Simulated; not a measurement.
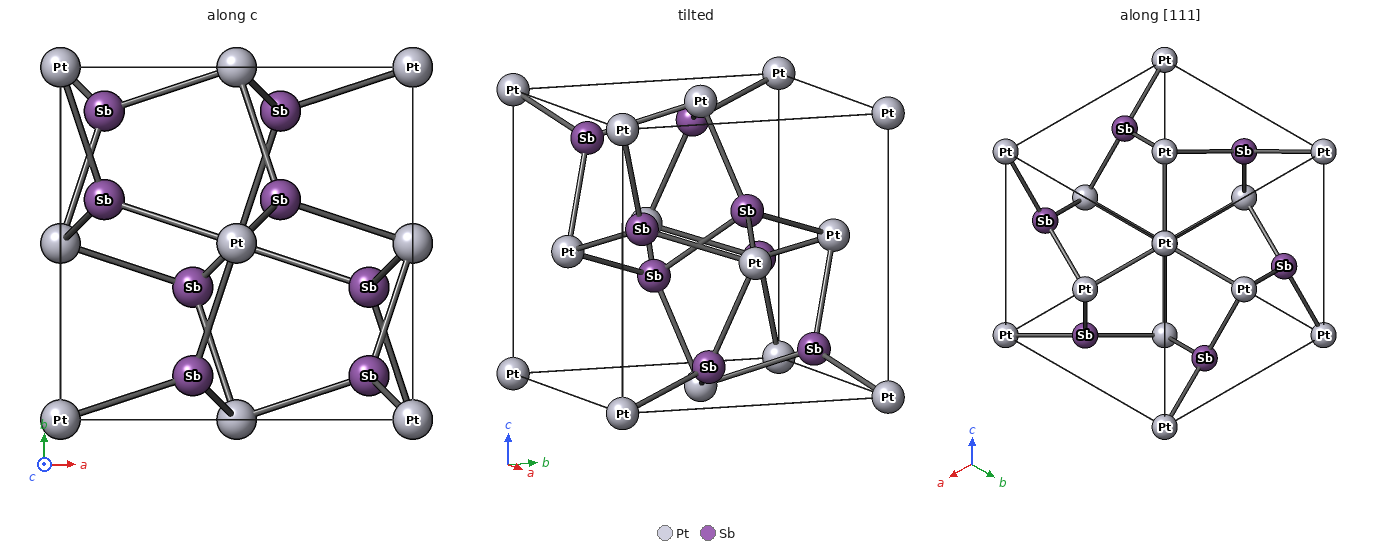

View along the c axis, slightly off an axis and along [111], drawn as a ball-and-stick model. The edges of the conventional unit cell are marked. Cell: a = 6.506 Å, b = 6.506 Å, c = 6.506 Å, α = 90.00°, β = 90.00°, γ = 90.00°.

Summary of the structure:

- Chemical formula Sb2Pt.
- The symmetry is that of Pa-3 (No. 205), on a primitive cubic lattice.
- Prototype: pyrite.
- There are 12 atoms in the cell: 8 Sb, 4 Pt.
- Each Pt is bonded to six Sb in a distorted octahedral arrangement at about 2.7 Å. The Sb atoms are each bonded to three Pt and one Sb in a distorted tetrahedral arrangement (about 2.7 Å to Pt, 2.8 Å to Sb).
- The bonds build a three-dimensional framework.

Provenance: a structure as deposited in the Crystallography Open Database, scaled to 96.8 % of the listed volume. A relaxation with DFT, PAW plane waves, r2SCAN gave the geometry drawn.

Timing: the run behind this (12 atoms in its input) needed 5.7 min of wall time on 2 threads of Arm Neoverse N1, with a peak memory of 1.4 GiB. The host was shared, so the time is rough. The program was a development build.
